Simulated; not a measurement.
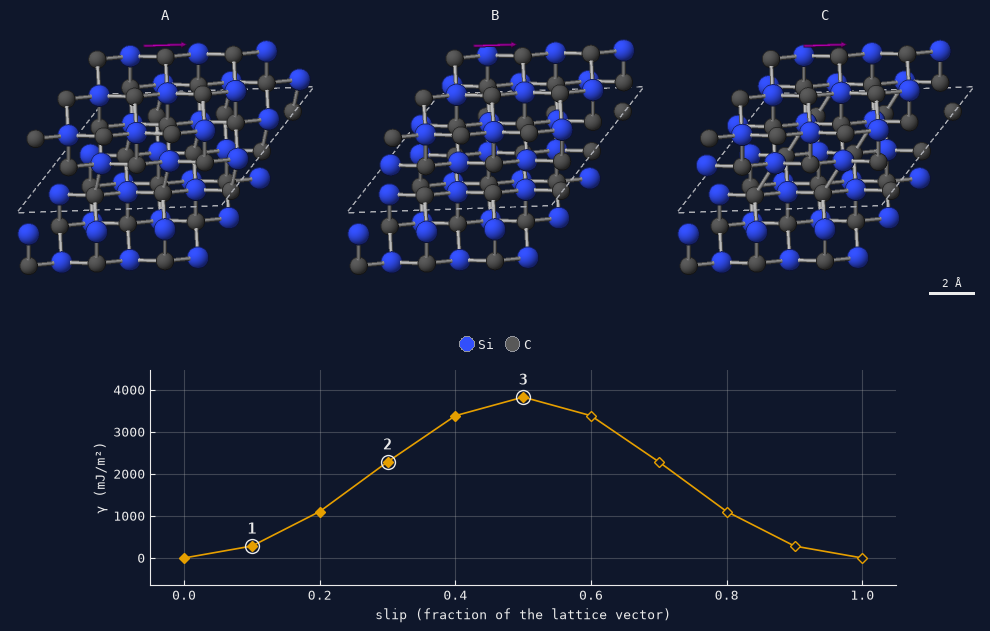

A scan of a crystal of SiC (F-43m): the crystal above a cut along the (1 −1 1) plane of the conventional cell (between a plane of C below and one of Si above, 1.90 Å apart) is slid rigidly by fractions of an in-plane lattice vector 3.10 Å long (a generalised stacking fault). One cut stands in each cell, which starts 15.2 Å high; nothing is relaxed, and the dashed outline marks the cut, the arrow on top the direction of slip. The frames are shuffled; the numbered points of the plot belong to them. Hollow markers are points alike by symmetry, not computed again. Style: ball-and-stick. Shown: the layers on both sides of the cut, obliquely from above.

All numbers below come from an electronic-structure code, DFT PBE, scalar-relativistic, plane waves, PAW. Settings: plane-wave cutoff 420 eV; k-point mesh 10 × 10 × 2; occupations gaussian; smearing width 0.05 eV; no spin polarisation. Energies (free energies at the smearing named) are counted from the relaxed crystal.

Match the frames to the points.

Answer. Point 1 is frame A (the slip 0.10, 284 mJ/m²); 2 is frame C (the slip 0.30, 2287 mJ/m²); 3 is frame B (the slip 0.50, 3827 mJ/m²). The curve starts and ends at zero, since a full lattice vector restores the crystal. Its highest computed point is 3827 mJ/m² at slip 0.50, which the unstable stacking-fault energy of this rigid path equals or slightly exceeds. No local minimum shows among the points, so there is no metastable fault on this line. The path is symmetric about half-way. Relaxation across the fault would lower the values.

Timing: 6 of the runs behind this (PBE single point; inputs of 12 atoms) needed 2.5 to 9.7 s of wall time each (median 9.3 s), on 2 threads of Intel Xeon 6975P-C (Granite Rapids). Launch command: `dft run input.yaml --threads 2 --pin off --max-ram 5120MiB --backend cpu --events-out ev --progress --plain --runs-dir out`. The hosts were shared with other jobs. The program was a development build.
